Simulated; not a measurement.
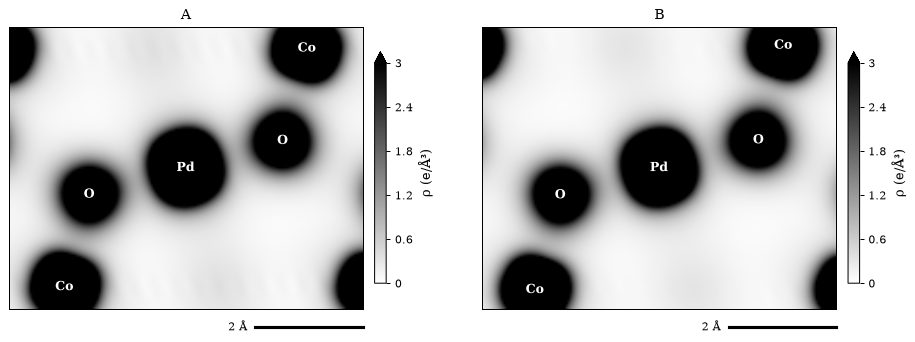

CoPdO₂. The valence pseudo-density of two cells that differ in size, on the (101̄) plane of each (indices in the axes of the calculation cell), at one length scale and on one colour scale; one has 8.5 and the other 9.1 Å³ an atom.

Theory: DFT, r2SCAN, PAW with the program's default frozen-core files, scalar-relativistic.

Core electrons are frozen (PAW), and the valence fields are smoothed inside the atomic spheres.

The larger cell:

```
CELL_PARAMETERS angstrom
2.72298 0.00000 0.00000
-1.36149 0.78606 5.66565
1.36149 -2.35817 0.00000
ATOMIC_POSITIONS crystal
Co 0.50000 0.50000 0.50000
Pd 0.00000 0.00000 0.00000
O 0.88752 0.66257 0.88752
O 0.11248 0.33743 0.11248
```

The smaller cell: a = 2.658 Å, b = 5.740 Å, c = 2.658 Å, α = 103.39°, β = 60.00°, γ = 103.39°.

Which panel shows the smaller cell, and what does the compression change?

Panel A is the smaller cell, by 7 % in volume. From the larger cell to the smaller, the shortest Pd–O contact goes from 1.91 to 1.87 Å, and the density at its midpoint from 0.95 to 1.1 e/Å³; Co–O goes from 1.82 to 1.78 Å, and the density at its midpoint from 0.89 to 0.99 e/Å³; the pressure goes from 38 to 72 GPa.

Two timed runs behind this (inputs of 4 atoms) took 21 s of wall time each, on 2 threads of Arm Neoverse V1. Launch command: `dft run input.yaml --threads 2 --pin off --max-ram 6144MiB --backend cpu --events-out ev --progress --plain --runs-dir out`. The hosts were shared with other jobs. The program was a development build.
